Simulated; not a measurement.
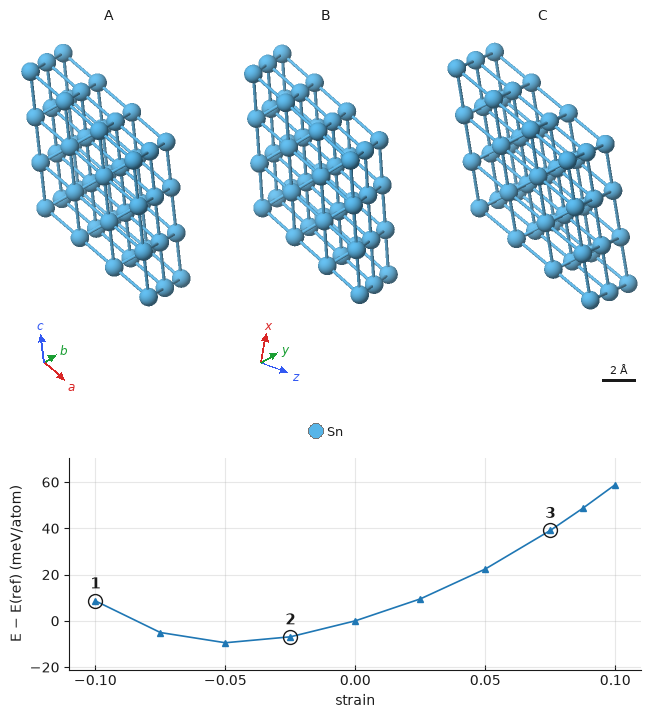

Energy scan for crystalline Sn (Im-3m), in which the cell is strained along z alone, with the atoms kept at their fractional coordinates. x, y and z are the Cartesian axes of the input. The frames are shuffled; the numbered points of the plot belong to them. Style: ball-and-stick. Shown: the cell of the calculation, repeated 3 × 2 × 3 with one cell outlined, slightly off an axis.

These are results of an electronic-structure code, DFT PBEsol, scalar-relativistic, plane waves, PAW, not measurements. (plane-wave cutoff 420 eV; k-point mesh 18 × 18 × 18; occupations gaussian; smearing width 0.15 eV; no spin polarisation). Energies (free energies at the smearing named) are counted from the cell as listed in its source, which wasn't relaxed.

### Match the frames to the points.

Point 1 is frame B (the strain −0.10, 8.6 meV/atom); 2 is frame A (the strain −0.025, −6.9 meV/atom); 3 is frame C (the strain 0.075, 39.1 meV/atom). Of the computed points the lowest is at the strain −0.05, −9.5 meV/atom. At the ends of the scan the energy is 8.6 meV/atom (−0.10) and 58.9 meV/atom (0.10). The unrelaxed reference is under a pressure of −1.9 GPa, which tilts the curve. The distortion takes the space group from Im-3m to I4/mmm. At the strain −0.10 the cell of the drawing goes a 3.282 → 3.176 Å, b 3.282 → 3.176 Å, c 3.282 → 3.176 Å, α 109.5° → 106.8°, β 109.5° → 106.8°, γ 109.5° → 115.1°.

Timing: 10 of the runs behind this (PBEsol single point) took 4.7 to 22 s of wall time each (median 14 s), on one thread of Arm Neoverse V1 or Intel Xeon at 2.5 GHz (Skylake/Cascade Lake). Launch command: `dft run input.yaml --threads 1 --pin off --max-ram 2560MiB --backend cpu --events-out ev --progress --plain --runs-dir out`. The hosts were shared, so the times are rough. The program was a development build.
